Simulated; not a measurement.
The coordinates of a crystal:

```cif
data_structure
_symmetry_space_group_name_H-M 'P 1'
_symmetry_Int_Tables_number 1
_cell_length_a 4.4290
_cell_length_b 4.4290
_cell_length_c 16.7275
_cell_angle_alpha 90.000
_cell_angle_beta 90.000
_cell_angle_gamma 90.000
_cell_volume 328.13
loop_
_atom_site_label
_atom_site_type_symbol
_atom_site_fract_x
_atom_site_fract_y
_atom_site_fract_z
_atom_site_occupancy
Na1 Na 0.50000 0.00000 0.25000 1
Na2 Na 0.50000 0.50000 0.00000 1
I1 I 0.00000 0.50000 0.25000 1
I2 I 0.00000 0.00000 0.00000 1
Na3 Na 0.00000 0.50000 0.75000 1
Na4 Na 0.00000 0.00000 0.50000 1
I3 I 0.50000 0.00000 0.75000 1
I4 I 0.50000 0.50000 0.50000 1
```

Q: Interpret the file: composition, symmetry and coordination.

A: The compound is NaI. The structure has I4_1/amd (No. 141) symmetry and a body-centred tetragonal lattice. The cell comprises 4 formula units: 4 Na, 4 I. Around each Na lie four I in a square planar arrangement at 3.13 Å. Each I atom has four Na in a square planar arrangement at 3.13 Å around it. The contacts within bonding distance build NaI layers parallel to (001).

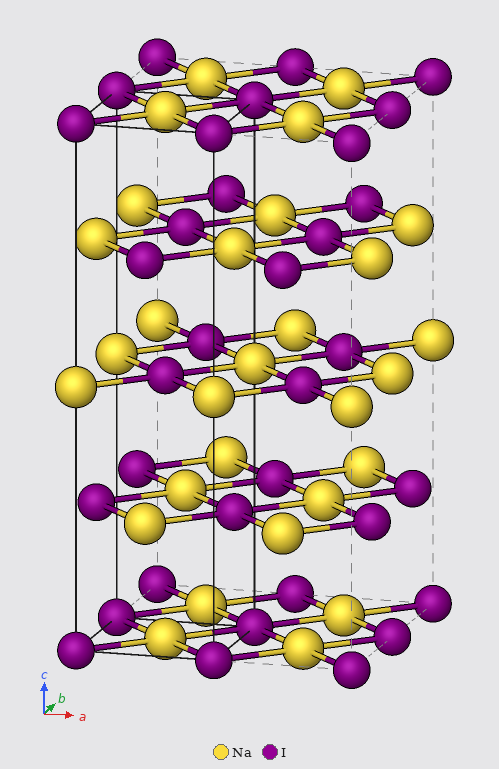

Shown here is a ball-and-stick view of the crystal, taken slightly off an axis. The solid box is one conventional unit cell, and 2×2×1 cells are shown.

It goes back to a structure listed in the Materials Project. Earlier steps of the study may have refined or changed the cell and positions. The program was used for an electronic-structure calculation on it.

The LDA single point behind this (4 atoms in its input) took 10 s (wall time) on one thread (processor not recorded). Launch command: `dft run input.yaml --threads 1 --pin off --max-ram 1331MiB --backend cpu --events-out ev --progress --plain --runs-dir out`. The program was a development build.
